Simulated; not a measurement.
## Geometry relaxation of Mo (part 1 of 3)

The run: geometry relaxation of Mo (8 atoms in the cell). Method and program: DFT PBE, scalar-relativistic, plane waves, PAW, no spin polarisation.

The structure derives from an entry of the Crystallography Open Database. It belongs to a series of runs on one base structure; here: wire along [1 1 0], 8 atoms a period.

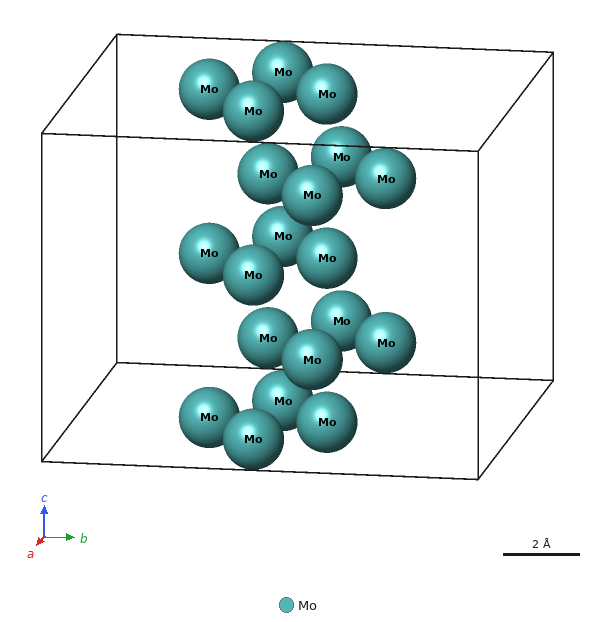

*The starting structure (spheres-only view of the 2 repeat of the cell, with the vacuum cut short, seen slightly off an axis).*

## Summary

- outcome: converged
- electrons treated: 112
- free energy: −39632.7559 eV
- Fermi energy: 0.527 eV
- gap on the k-point mesh: none (metallic)
- final volume: 793.74 Å³
- largest force (length of the vector) at the end: 0.005 eV/Å
- hardware: 4 threads of Arm Neoverse V2, 24 GiB of memory available, shared host
- wall time: 55 s (CPU time 3.5 min)
- peak memory: 1.6 GiB

## Remarks

Warnings of the run: the exchange-correlation potential is rough where the density is thin.

## Input file
```yaml
crystal:
  lattice:
    - [13.5, 0.0, 0.0]
    - [0.0, 14.0, 0.0]
    - [0.0, 0.0, 4.4695390374]
  atoms:
    - { symbol: Mo, position: [0.5, 0.5564364529, 0.0] }
    - { symbol: Mo, position: [0.5, 0.3306906413, 0.0] }
    - { symbol: Mo, position: [0.3344615171, 0.5564364529, 0.5] }
    - { symbol: Mo, position: [0.6655384829, 0.5564364529, 0.5] }
    - { symbol: Mo, position: [0.3344615171, 0.4435635471, 0.0] }
    - { symbol: Mo, position: [0.6655384829, 0.4435635471, 0.0] }
    - { symbol: Mo, position: [0.5, 0.6693093587, 0.5] }
    - { symbol: Mo, position: [0.5, 0.4435635471, 0.5] }
basis:
  ecutwfc: 420
kpoints:
  mp_grid: { grid: [1, 1, 8] }
hamiltonian:
  xc: pbe
scf:
  occupations: { method: gaussian, width: 0.05 }
output:
  forces: true
  stress: true
  eigenvalues: true
  populations: true
  write_density: true
  write_potential: true
  elf: true
  volumetric_format: npy
relax:
  adjacent_minimum: "off"
  f_tol: 0.02
  max_steps: 45
  cell: { fix: [a, b, alpha, beta, gamma], stress_tol: 0.03 }
```

Command:
```bash
dft run input.yaml --threads 4 --pin off --max-ram 9216MiB --backend cpu --events-out ev --progress --plain --runs-dir out
```

## Log
```
Engine: dft, aarch64-unknown-linux-gnu
Pseudopotentials: kind: paw
Pseudopotential: Mo, paw, valence charge 14, recommended cutoff 420 eV (normal), Mo.paw
Functional definition: PBE
  parameter kappa = 0.804
  parameter beta = 0.06672455060314922
  exchange = pbe_x(kappa = kappa, mu = beta*pi^2/3)
  correlation = pbe_c(beta = beta)
Crystal: 8 atoms, lattice volume = 844.743 Å³
Basis set: ecut = 420 eV, 16577 PW (Γ), exchange–correlation on 192×192×60 points (8 copies of the dense FFT grid, shifted against one another)
Bands: 68, of which v1, the nominal top of the filled ones, is band 56 counted from 1 (55 counted from 0)
Symmetry: 8 space group operations
Space group: Pmma (ITA 51), of the structure as read, at distance tolerance 9.5e-5 Å
k-points: 5 of 8
Non-local potential: Mo, projectors of the file, l = 0: 3, l = 1: 2, l = 2: 2, l = 3: 1
PAW form: soft (Blöchl's): semilocal exchange-correlation on the pseudo side does not see the compensation charge
PAW one-centre angular grid: Mo, 590 points (default); XC on 64 Gauss nodes
Initial density: superposition of atomic densities (neutral atoms: chi_scale 0, normalization atom), corrected by the library's trained network
Initial wavefunctions: pseudopotential atomic-orbital guess
Functional: x = pbe(κ = 0.804, μ = 0.2195149727645171), c = pbe(β = 0.06672455060314922)
SCF iter   1: F=—  HF=-39629.567150 eV  |F-HF|=—  |Δ(HF+E_count)|=         —  Δρ=5.12e-3  dr2=5.56e-1  ethr=1.77e-3  ⟨swp⟩=8.2  Hψ=1447  notcnv=0
preconditioner: auto → LDOS  [insulator: Δε(μ)=0.051 eV  Ē_g=2.677 eV  σ=0.050 eV  W_gap=0.51  n_scr=114 (ndim 8)  ℏωp=8.9 eV  f_vac=0.682  D(μ)=16.84/eV (n_scr^D=94)  ε∞_Penn≈11.9  β→1.0]
SCF iter   2: F=—  HF=-39629.563039 eV  |F-HF|=—  |Δ(HF+E_count)|=   4.11e-3  Δρ=4.68e-3  dr2=4.32e-1  ethr=4.97e-4  ⟨swp⟩=3.0  Hψ=566  notcnv=0  defer=21
SCF iter   3: F=—  HF=-39629.534435 eV  |F-HF|=—  |Δ(HF+E_count)|=   2.86e-2  Δρ=1.96e-3  dr2=8.47e-2  ethr=3.86e-4  ⟨swp⟩=2.6  Hψ=482  notcnv=0  defer=21
SCF iter   4: F=—  HF=-39629.527188 eV  |F-HF|=—  |Δ(HF+E_count)|=   7.25e-3  Δρ=6.38e-4  dr2=1.65e-2  ethr=7.56e-5  ⟨swp⟩=2.0  Hψ=455  notcnv=0  defer=21
SCF iter   5: F=—  HF=-39629.525887 eV  |F-HF|=—  |Δ(HF+E_count)|=   1.30e-3  Δρ=2.84e-4  dr2=2.27e-3  ethr=1.47e-5  ⟨swp⟩=2.0  Hψ=410  notcnv=0  defer=21
SCF iter   6: F=—  HF=-39629.525896 eV  |F-HF|=—  |Δ(HF+E_count)|=   8.40e-6  Δρ=1.47e-4  dr2=4.11e-4  ethr=2.02e-6  ⟨swp⟩=2.0  Hψ=423  notcnv=0  defer=21
SCF iter   7: F=—  HF=-39629.525919 eV  |F-HF|=—  |Δ(HF+E_count)|=   2.35e-5  Δρ=7.00e-5  dr2=1.38e-4  ethr=3.67e-7  ⟨swp⟩=2.0  Hψ=425  notcnv=0  defer=21
SCF iter   8: F=—  HF=-39629.525918 eV  |F-HF|=—  |Δ(HF+E_count)|=   1.24e-6  Δρ=4.32e-5  dr2=5.39e-5  ethr=1.24e-7  ⟨swp⟩=2.0  Hψ=398  notcnv=0  defer=21
SCF iter   9: F=—  HF=-39629.526094 eV  |F-HF|=—  |Δ(HF+E_count)|=   1.76e-4  Δρ=1.16e-5  dr2=2.93e-6  ethr=4.81e-8  ⟨swp⟩=2.0  Hψ=391  notcnv=0  defer=21
SCF iter  10: F=—  HF=-39629.526094 eV  |F-HF|=—  |Δ(HF+E_count)|=   1.45e-7  Δρ=3.30e-6  dr2=1.31e-7  ethr=2.61e-9  ⟨swp⟩=2.4  Hψ=440  notcnv=0  defer=21
SCF iter  11: F=-39629.526094 eV  HF=-39629.526094 eV  |F-HF|=2.80e-8  |Δ(HF+E_count)|=   1.62e-7  Δρ=1.85e-6  dr2=5.90e-8  ethr=8.93e-11  ⟨swp⟩=21.6  Hψ=2834  notcnv=0
SCF 1 converged in 11 iterations: F = -39629.526094 eV  dr2 = 5.90e-8
  greatest PAW one-centre occupation: 0.998 electrons in one spin orbital (limit 2), on the Mo atom at site 6 (counted from 0), in its partial waves of l = 0
relax step   1: F+E_penalty+E_count = -39629.52609445 eV  Δ(F+E_penalty+E_count) = +0.000e0 eV  max|allowed force component| = 3.886e0 eV/Å  Δτ_max = 0.0000 Å  P = -4.768 GPa  Ω = 844.743 Å³  fix = [a, b, alpha, beta, gamma]  reactions: a -4.899, b -4.048 GPa  (11 SCF iters, dr2 threshold 1.00e-7 eV, accepted)
Crystal: 8 atoms, lattice volume = 830.643 Å³
Basis set: ecut = 420 eV, 16293 PW (Γ), exchange–correlation on 192×192×60 points (8 copies of the dense FFT grid, shifted against one another)
Initial density: handed on by an earlier stage of this run
Initial wavefunctions: those handed on with the density
SCF iter   1: F=—  HF=-39632.752300 eV  |F-HF|=—  |Δ(HF+E_count)|=         —  Δρ=1.51e-2  dr2=5.85e0  ethr=3.10e-3  ⟨swp⟩=11.4  Hψ=1411  notcnv=0
preconditioner: auto → LDOS  [metal: Δε(μ)=0.020 eV  Ē_g=3.270 eV  σ=0.050 eV  W_gap=0.22  n_scr=110 (ndim 8)  ℏωp=8.9 eV  f_vac=0.705  D(μ)=30.50/eV (n_scr^D=234)  β→1.0]
SCF iter   2: F=—  HF=-39632.428838 eV  |F-HF|=—  |Δ(HF+E_count)|=   3.23e-1  Δρ=7.39e-3  dr2=6.11e-1  ethr=3.10e-3  ⟨swp⟩=2.8  Hψ=564  notcnv=0  defer=15
SCF iter   3: F=—  HF=-39632.375384 eV  |F-HF|=—  |Δ(HF+E_count)|=   5.35e-2  Δρ=3.79e-3  dr2=5.02e-1  ethr=5.45e-4  ⟨swp⟩=3.0  Hψ=678  notcnv=0  defer=15
SCF iter   4: F=—  HF=-39632.345175 eV  |F-HF|=—  |Δ(HF+E_count)|=   3.02e-2  Δρ=2.45e-3  dr2=1.62e-1  ethr=4.49e-4  ⟨swp⟩=2.4  Hψ=452  notcnv=0  defer=12
SCF iter   5: F=—  HF=-39632.334261 eV  |F-HF|=—  |Δ(HF+E_count)|=   1.09e-2  Δρ=5.31e-4  dr2=7.62e-3  ethr=1.44e-4  ⟨swp⟩=2.0  Hψ=463  notcnv=0  defer=12
SCF iter   6: F=—  HF=-39632.334490 eV  |F-HF|=—  |Δ(HF+E_count)|=   2.29e-4  Δρ=2.85e-4  dr2=1.91e-3  ethr=6.80e-6  ⟨swp⟩=2.2  Hψ=451  notcnv=0  defer=12
SCF iter   7: F=—  HF=-39632.334530 eV  |F-HF|=—  |Δ(HF+E_count)|=   4.08e-5  Δρ=6.72e-5  dr2=6.15e-5  ethr=1.71e-6  ⟨swp⟩=2.0  Hψ=449  notcnv=0  defer=12
SCF iter   8: F=—  HF=-39632.334819 eV  |F-HF|=—  |Δ(HF+E_count)|=   2.88e-4  Δρ=2.63e-5  dr2=9.87e-6  ethr=5.49e-8  ⟨swp⟩=2.4  Hψ=466  notcnv=0  defer=12
SCF iter   9: F=—  HF=-39632.334822 eV  |F-HF|=—  |Δ(HF+E_count)|=   2.85e-6  Δρ=7.34e-6  dr2=8.22e-7  ethr=8.81e-9  ⟨swp⟩=2.4  Hψ=451  notcnv=0  defer=12
SCF iter  10: F=-39632.334822 eV  HF=-39632.334822 eV  |F-HF|=6.70e-8  |Δ(HF+E_count)|=   5.99e-7  Δρ=3.58e-6  dr2=2.22e-7  ethr=7.14e-10  ⟨swp⟩=26.2  Hψ=3058  notcnv=0
the search or the solves at the SCF's close seem to have found levels that the self-consistency loop had missed (the run counts 1). By its estimate they hold under 1e-12 electrons; where the run keeps them, the occupations were computed again with them
SCF 2 converged in 10 iterations: F = -39632.334822 eV  dr2 = 2.22e-7
  greatest PAW one-centre occupation: 0.999 electrons in one spin orbital (limit 2), on the Mo atom at site 6 (counted from 0), in its partial waves of l = 0
relax step   2: F+E_penalty+E_count = -39632.33482221 eV  Δ(F+E_penalty+E_count) = -2.809e0 eV  max|allowed force component| = 1.271e0 eV/Å  Δτ_max = 0.1950 Å  P = -1.779 GPa  Ω = 830.643 Å³  energy of the carried Pulay correction = +5.021e-4 eV  fix = [a, b, alpha, beta, gamma]  reactions: a -2.022, b -0.951 GPa  (10 SCF iters, dr2 threshold 8.00e-7 eV, accepted)
Crystal: 8 atoms, lattice volume = 791.990 Å³
Basis set: ecut = 420 eV, 15445 PW (Γ), exchange–correlation on 192×192×60 points (8 copies of the dense FFT grid, shifted against one another)
SCF iter   1: F=—  HF=-39633.049290 eV  |F-HF|=—  |Δ(HF+E_count)|=         —  Δρ=2.00e-2  dr2=1.03e1  ethr=3.10e-3  ⟨swp⟩=10.8  Hψ=1529  notcnv=0
preconditioner: auto → LDOS  [insulator: Δε(μ)=0.155 eV  Ē_g=3.654 eV  σ=0.050 eV  W_gap=0.51  n_scr=102 (ndim 8)  ℏωp=9.1 eV  f_vac=0.707  D(μ)=7.28/eV (n_scr^D=20)  ε∞_Penn≈7.3  β→1.0]
SCF iter   2: F=—  HF=-39632.886483 eV  |F-HF|=—  |Δ(HF+E_count)|=   1.63e-1  Δρ=1.88e-2  dr2=8.69e0  ethr=3.10e-3  ⟨swp⟩=4.0  Hψ=608  notcnv=0  defer=10
SCF iter   3: F=—  HF=-39632.295057 eV  |F-HF|=—  |Δ(HF+E_count)|=   5.91e-1  Δρ=3.37e-3  dr2=3.51e-1  ethr=3.10e-3  ⟨swp⟩=3.0  Hψ=519  notcnv=0  defer=10
SCF iter   4: F=—  HF=-39632.276751 eV  |F-HF|=—  |Δ(HF+E_count)|=   1.83e-2  Δρ=1.13e-3  dr2=2.82e-2  ethr=3.13e-4  ⟨swp⟩=2.4  Hψ=505  notcnv=0  defer=10
SCF iter   5: F=—  HF=-39632.276138 eV  |F-HF|=—  |Δ(HF+E_count)|=   6.13e-4  Δρ=2.93e-4  dr2=1.35e-3  ethr=2.51e-5  ⟨swp⟩=2.0  Hψ=453  notcnv=0  defer=10
SCF iter   6: F=—  HF=-39632.276322 eV  |F-HF|=—  |Δ(HF+E_count)|=   1.84e-4  Δρ=1.92e-4  dr2=6.75e-4  ethr=1.20e-6  ⟨swp⟩=2.8  Hψ=543  notcnv=0  defer=10
SCF iter   7: F=—  HF=-39632.276418 eV  |F-HF|=—  |Δ(HF+E_count)|=   9.66e-5  Δρ=5.10e-5  dr2=5.82e-5  ethr=6.03e-7  ⟨swp⟩=2.0  Hψ=423  notcnv=0  defer=10
SCF iter   8: F=—  HF=-39632.276435 eV  |F-HF|=—  |Δ(HF+E_count)|=   1.74e-5  Δρ=3.03e-5  dr2=1.69e-5  ethr=5.20e-8  ⟨swp⟩=2.6  Hψ=502  notcnv=0  defer=10
SCF iter   9: F=—  HF=-39632.276436 eV  |F-HF|=—  |Δ(HF+E_count)|=   1.39e-7  Δρ=1.15e-5  dr2=3.08e-6  ethr=1.51e-8  ⟨swp⟩=2.2  Hψ=506  notcnv=0  defer=10
SCF iter  10: F=-39632.276436 eV  HF=-39632.276436 eV  |F-HF|=6.64e-9  |Δ(HF+E_count)|=   4.07e-7  Δρ=3.66e-6  dr2=2.95e-7  ethr=7.14e-10  ⟨swp⟩=25.0  Hψ=3161  notcnv=0
SCF 3 converged in 10 iterations: F = -39632.276436 eV  dr2 = 2.95e-7
relax step   3: F+E_penalty+E_count = -39632.27643602 eV  Δ(F+E_penalty+E_count) = +5.839e-2 eV  max|allowed force component| = 1.586e0 eV/Å  Δτ_max = 0.1997 Å  P = +1.606 GPa  Ω = 791.990 Å³  energy of the carried Pulay correction = +1.923e-3 eV  fix = [a, b, alpha, beta, gamma]  (10 SCF iters, dr2 threshold 8.00e-7 eV, rejected (line search))
Crystal: 8 atoms, lattice volume = 810.950 Å³
Basis set: ecut = 420 eV, 15857 PW (Γ), exchange–correlation on 192×192×60 points (8 copies of the dense FFT grid, shifted against one another)
SCF iter   1: F=—  HF=-39633.026917 eV  |F-HF|=—  |Δ(HF+E_count)|=         —  Δρ=1.23e-2  dr2=4.66e0  ethr=3.10e-3  ⟨swp⟩=11.4  Hψ=1457  notcnv=0
preconditioner: auto → LDOS  [metal: Δε(μ)=0.009 eV  Ē_g=3.327 eV  σ=0.050 eV  W_gap=0.10  n_scr=110 (ndim 8)  ℏωp=9.0 eV  f_vac=0.706  D(μ)=25.31/eV (n_scr^D=194)  β→1.0]
SCF iter   2: F=—  HF=-39632.812907 eV  |F-HF|=—  |Δ(HF+E_count)|=   2.14e-1  Δρ=7.30e-3  dr2=4.61e-1  ethr=3.10e-3  ⟨swp⟩=2.6  Hψ=542  notcnv=0  defer=12
SCF iter   3: F=—  HF=-39632.760221 eV  |F-HF|=—  |Δ(HF+E_count)|=   5.27e-2  Δρ=4.12e-3  dr2=4.86e-1  ethr=4.12e-4  ⟨swp⟩=3.6  Hψ=665  notcnv=0  defer=12
SCF iter   4: F=—  HF=-39632.735754 eV  |F-HF|=—  |Δ(HF+E_count)|=   2.45e-2  Δρ=1.88e-3  dr2=1.31e-1  ethr=4.12e-4  ⟨swp⟩=2.0  Hψ=359  notcnv=0  defer=12
SCF iter   5: F=—  HF=-39632.728120 eV  |F-HF|=—  |Δ(HF+E_count)|=   7.63e-3  Δρ=7.77e-4  dr2=2.18e-2  ethr=1.17e-4  ⟨swp⟩=1.8  Hψ=359  notcnv=0  defer=12
SCF iter   6: F=—  HF=-39632.727142 eV  |F-HF|=—  |Δ(HF+E_count)|=   9.78e-4  Δρ=1.81e-4  dr2=1.36e-3  ethr=1.95e-5  ⟨swp⟩=2.0  Hψ=422  notcnv=0  defer=12
SCF iter   7: F=—  HF=-39632.727100 eV  |F-HF|=—  |Δ(HF+E_count)|=   4.22e-5  Δρ=1.10e-4  dr2=3.15e-4  ethr=1.22e-6  ⟨swp⟩=2.6  Hψ=448  notcnv=0  defer=12
SCF iter   8: F=—  HF=-39632.727115 eV  |F-HF|=—  |Δ(HF+E_count)|=   1.55e-5  Δρ=3.67e-5  dr2=3.07e-5  ethr=2.81e-7  ⟨swp⟩=2.0  Hψ=453  notcnv=0  defer=12
SCF iter   9: F=—  HF=-39632.727220 eV  |F-HF|=—  |Δ(HF+E_count)|=   1.04e-4  Δρ=1.90e-5  dr2=7.92e-6  ethr=2.74e-8  ⟨swp⟩=3.2  Hψ=648  notcnv=0  defer=12
SCF iter  10: F=—  HF=-39632.727330 eV  |F-HF|=—  |Δ(HF+E_count)|=   1.10e-4  Δρ=6.16e-6  dr2=7.88e-7  ethr=7.08e-9  ⟨swp⟩=2.0  Hψ=461  notcnv=0  defer=12
SCF iter  11: F=—  HF=-39632.727330 eV  |F-HF|=—  |Δ(HF+E_count)|=   4.38e-7  Δρ=2.11e-6  dr2=9.08e-8  ethr=7.03e-10  ⟨swp⟩=2.0  Hψ=444  notcnv=0  defer=12
SCF iter  12: F=—  HF=-39632.727330 eV  |F-HF|=—  |Δ(HF+E_count)|=   4.56e-8  Δρ=1.04e-6  dr2=3.64e-8  ethr=8.11e-11  ⟨swp⟩=2.6  Hψ=458  notcnv=0  defer=12
SCF iter  13: F=—  HF=-39632.727330 eV  |F-HF|=—  |Δ(HF+E_count)|=  8.15e-10  Δρ=3.79e-7  dr2=3.46e-9  ethr=3.25e-11  ⟨swp⟩=2.2  Hψ=396  notcnv=0  defer=12
SCF iter  14: F=—  HF=-39632.727330 eV  |F-HF|=—  |Δ(HF+E_count)|=  2.55e-10  Δρ=2.14e-7  dr2=8.40e-10  ethr=3.09e-12  ⟨swp⟩=2.4  Hψ=540  notcnv=0  defer=12
SCF iter  15: F=—  HF=-39632.727330 eV  |F-HF|=—  |Δ(HF+E_count)|=  8.73e-11  Δρ=6.86e-8  dr2=1.34e-10  ethr=1.00e-12  ⟨swp⟩=2.4  Hψ=497  notcnv=0  defer=12
SCF iter  16: F=-39632.727330 eV  HF=-39632.727330 eV  |F-HF|=7.28e-12  |Δ(HF+E_count)|=  1.46e-11  Δρ=3.77e-8  dr2=2.20e-11  ethr=1.00e-12  ⟨swp⟩=21.0  Hψ=2073  notcnv=0
SCF 4 converged in 16 iterations: F = -39632.727330 eV  dr2 = 2.20e-11
relax step   4: F+E_penalty+E_count = -39632.72733035 eV  Δ(F+E_penalty+E_count) = -3.925e-1 eV  max|allowed force component| = 3.073e-1 eV/Å  Δτ_max = 0.0823 Å  P = -0.274 GPa  Ω = 810.950 Å³  energy of the carried Pulay correction = +1.218e-3 eV  fix = [a, b, alpha, beta, gamma]  reactions: a -0.010, b -0.304 GPa  (16 SCF iters, accepted)
Crystal: 8 atoms, lattice volume = 801.817 Å³
Basis set: ecut = 420 eV, 15649 PW (Γ), exchange–correlation on 192×192×60 points (8 copies of the dense FFT grid, shifted against one another)
iter 1 solved again at ethr=1.05e-4 eV; its pass at ethr=3.10e-3 eV (dr2=1.18e-1 eV) is discarded
```
